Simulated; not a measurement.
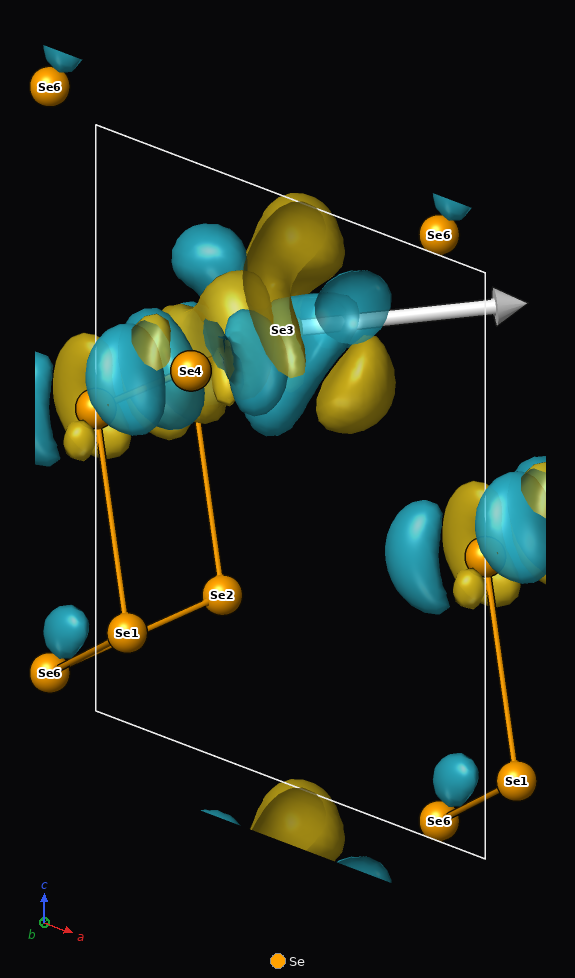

Se. Se3 was moved by 0.15 Å roughly along [2 1 1] in the axes of the cell drawn (arrow, not to scale). Change of the density less the rigid motion of the neutral atom's own density: yellow surfaces at +0.008 and cyan ones at −0.008 e/Å³, in the cell of the calculation (origin moved) seen along the b axis.

Space group R-3. Not relaxed before the move (largest force 0.5 eV/Å).

The calculation used DFT PBE, scalar-relativistic, plane waves, PAW.

The plotted fields are those of the smooth pseudo-waves, so they aren't physical inside the PAW spheres.

Input file:

```
crystal:
  lattice:
    - [0.0, 1.0e-10, 4.4289999999]
    - [-5.681, -3.2799268793, -1.4763333333]
    - [5.681, -3.2799268793, -1.4763333333]
  atoms:
    - { symbol: Se, position: [0.91818, 0.63752, 0.75567] }
    - { symbol: Se, position: [0.16251, 0.24433, 0.88185] }
    - { symbol: Se, position: [0.3172329457, 0.131596488, 0.3743245323] }
    - { symbol: Se, position: [0.08182, 0.36248, 0.24433] }
    - { symbol: Se, position: [0.83749, 0.75567, 0.11815] }
    - { symbol: Se, position: [0.71934, 0.88185, 0.63752] }
basis:
  ecutwfc: 420
  fft_grid_basis: typed
kpoints:
  mp_grid: { grid: [6, 6, 6] }
hamiltonian:
  xc: pbe
  pseudopotentials: { kind: paw }
scf:
  occupations: { method: gaussian, width: 0.05 }
output:
  forces: true
  stress: true
  eigenvalues: true
  bader: true
  write_density: true
  volumetric_format: npy
```

Command:

```sh
dft run input.yaml --threads 2 --pin off --max-ram 4096MiB --backend cpu --events-out ev --progress --plain --runs-dir out
```

The picture shows the cell of the calculation (origin moved) (a = 4.43 Å, b = 6.72 Å, c = 6.72 Å, α = 115.32°, β = 102.68°, γ = 102.68°).

### Describe the electronic response.

About 0.14 e is rearranged in the cell. Outside the cores the largest gain, 0.04 e/Å³, lies 1.0 Å from a selenium nucleus, and the largest loss lies there too, on other sides.

### How much does the computed force on the atom change?

The force on it changes by 1.03 eV/Å along the move, against it: a stiffness of about 6.8 eV/Å² for this sublattice shift.

Run times: of two timed runs behind this (inputs of 6 atoms), the shorter took 85 s of wall time and the longer 2.3 min, on 2 threads of Arm Neoverse N1. The hosts were shared, and the program was a development build.
